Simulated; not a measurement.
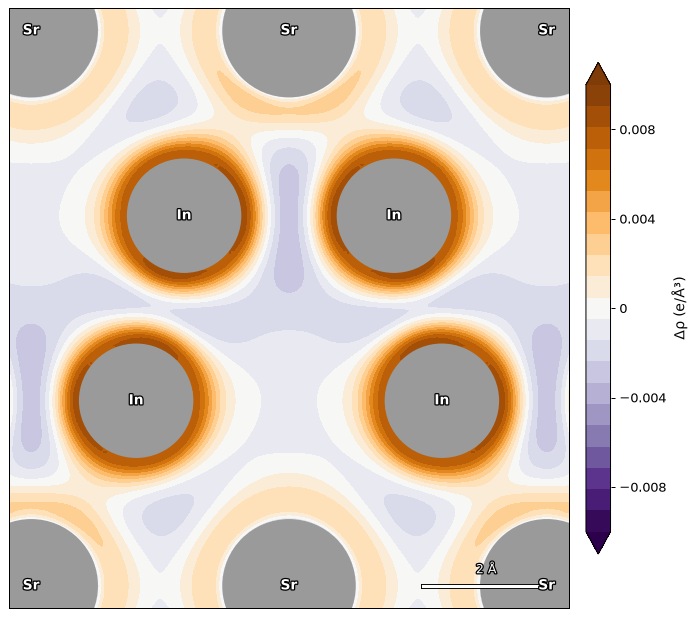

SrIn$_{2}$: difference of two self-consistent densities at the same geometry, ρ(LDA) − ρ(PBE), on the (110) plane of the conventional cell. Grey discs cover the cores, where the PAW densities can't be compared. Cores are masked to 1.0 Å (Sr) and 0.9 Å (In).

Space group P6_3/mmc. The cell comes from a database of computed structures, not from a measurement.

Both runs: unnamed code, scalar-relativistic, plane waves and PAW, same cutoff, k-points and PAW files (made with PBE).

```
Sr In
1.0
     5.04445    0.00000    0.00000
    -2.52222    4.36862    0.00000
     0.00000    0.00000    8.11531
Sr In
2 4
Direct
  0.00000 0.00000 0.75000
  0.00000 0.00000 0.25000
  0.33333 0.66667 0.95349
  0.66667 0.33333 0.45349
  0.33333 0.66667 0.54651
  0.66667 0.33333 0.04651
```

> How does the change of level move the electrons?

Against PBE, and outside the masked cores, the largest gain lies at the edge of the masked core of In, and the largest loss, 0.003 e/Å³, lies 1.7 Å from an indium nucleus.
Bader charges are Sr +1.24 and In −0.62 e with PBE and Sr +1.20 and In −0.60 e with LDA. Among metals such charges hang on how the charge between the atoms is shared out.
At this volume the pressure is 1 GPa with PBE and −3 GPa with LDA.

Run times: of two timed runs behind this (inputs of 6 atoms), the shorter took 17 s of wall time and the longer 19 s, on 2 threads of Arm Neoverse V2. Launch command: `dft run input.yaml --threads 2 --pin off --max-ram 4096MiB --backend cpu --events-out ev --progress --plain --runs-dir out`. The hosts were shared, so the times are rough. The program was a development build.
